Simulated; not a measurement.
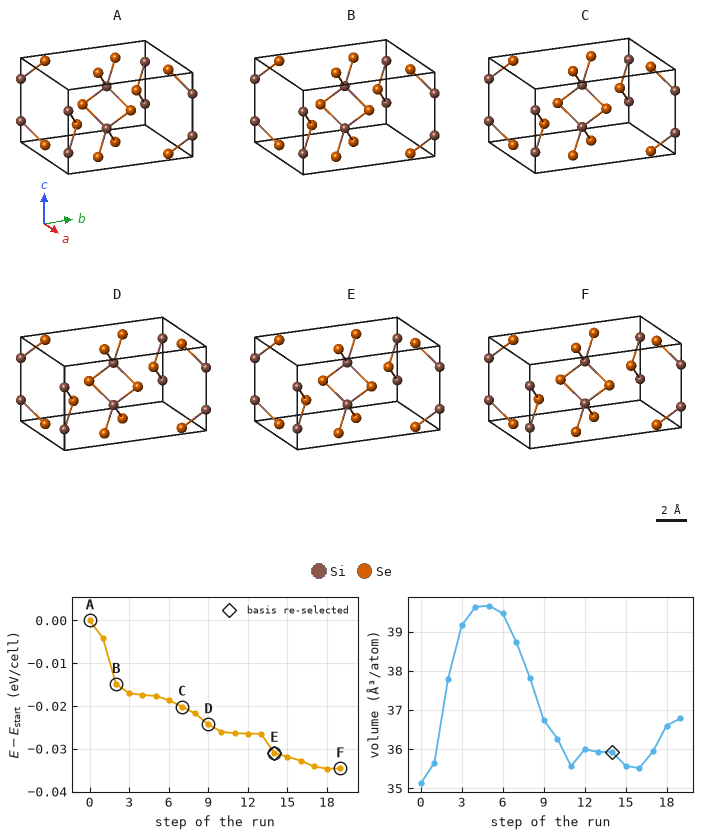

Frames of a relaxation of crystalline SiSe2 (set up in Ibam), marked on the history of the run. The picture is a ball-and-stick view of the conventional cell (2 times the calculation's cell), seen slightly off an axis. Lengths and directions refer to the drawn axes.

Theory: DFT PBE, scalar-relativistic, plane waves, PAW. Set-up: plane-wave cutoff 420 eV; k-point mesh 6 × 6 × 6; occupations gaussian; smearing width 0.02 eV; no spin polarisation; cell and atoms relaxed; force threshold 0.01 eV/Å; at most 80 steps.

Question: Describe the path.

Answer: The run was cut off at its time limit before it had confirmed the relaxation, so the last structure need not be the relaxed one. The energy falls by 34.6 meV per cell of the calculation in 18 accepted moves (19 points after the start). The largest force component goes from 0.011 to 0.00098 eV/Å. Pressure: 0.18 GPa at the start and 0.00 GPa at the end. At 1 point the geometry stayed and the basis and grid were re-selected for the new cell (energy shift of 4.5 meV per cell of the calculation at most each time). The largest moves relative to the cell, 0.29 Å, are those of Se atoms. Si stays in place. The volume changes by +4.7 %, with a 7.716 → 6.654 Å (−13.8 %), b 9.178 → 11.180 Å (+21.8 %), c 5.952 → 5.934 Å (−0.3 %). The space group stays Ibam (No. 72). From step 0 to 2: Se atoms move most (0.07 Å), volume +7.6 %, energy −14.9 meV per cell of the calculation. From step 2 to 7: Se atoms move most (0.07 Å), volume +2.5 %, energy −5.3 meV per cell of the calculation. From step 7 to 9: Se atoms move most (0.08 Å), volume −5.1 %, energy −4.1 meV per cell of the calculation. From step 9 to 14: Se atoms move most (0.05 Å), volume −2.2 %, energy −6.7 meV per cell of the calculation. From step 14 to 19: Se atoms move most (0.07 Å), volume +2.4 %, energy −3.6 meV per cell of the calculation.

| step | E − E(0), meV/atom | largest force component, eV/Å | pressure, GPa | volume, Å³/atom | note |
| --- | --- | --- | --- | --- | --- |
| 0 | 0.00 | 0.0112 | 0.18 | 35.126 |  |
| 1 | -0.69 | 0.0072 | 0.12 | 35.657 |  |
| 2 | -2.48 | 0.0043 | 0.05 | 37.802 |  |
| 3 | -2.83 | 0.0300 | 0.08 | 39.159 |  |
| 4 | -2.90 | 0.0100 | -0.03 | 39.632 |  |
| 5 | -2.94 | 0.0041 | -0.03 | 39.666 |  |
| 6 | -3.10 | 0.0134 | -0.03 | 39.467 |  |
| 7 | -3.36 | 0.0476 | 0.03 | 38.731 |  |
| 8 | -3.62 | 0.0666 | 0.08 | 37.818 |  |
| 9 | -4.04 | 0.0583 | 0.11 | 36.744 |  |
| 10 | -4.34 | 0.0174 | -0.03 | 36.272 |  |
| 11 | -4.39 | 0.0228 | 0.09 | 35.567 |  |
| 12 | -4.41 | 0.0023 | -0.01 | 35.993 |  |
| 13 | -4.41 | 0.0003 | 0.00 | 35.932 |  |
| 14 | -5.16 | 0.0005 | 0.03 | 35.932 | same geometry, new basis |
| 15 | -5.31 | 0.0179 | 0.10 | 35.577 |  |
| 16 | -5.46 | 0.0295 | 0.13 | 35.514 |  |
| 17 | -5.68 | 0.0255 | 0.10 | 35.943 |  |
| 18 | -5.77 | 0.0027 | 0.01 | 36.604 |  |
| 19 | -5.76 | 0.0010 | 0.00 | 36.785 |  |

Timing: the PBE cell relaxation behind this (6 atoms in its input) was stopped at its time limit after 7.9 min of wall time on one thread of Intel Xeon Platinum 8375C (Ice Lake), with a peak memory of 0.72 GiB. The command was `dft run input.yaml --threads 1 --pin off --max-ram 2560MiB --backend cpu --events-out ev --progress --plain --runs-dir out`. The host was shared, so the time is rough. The program was a development build.
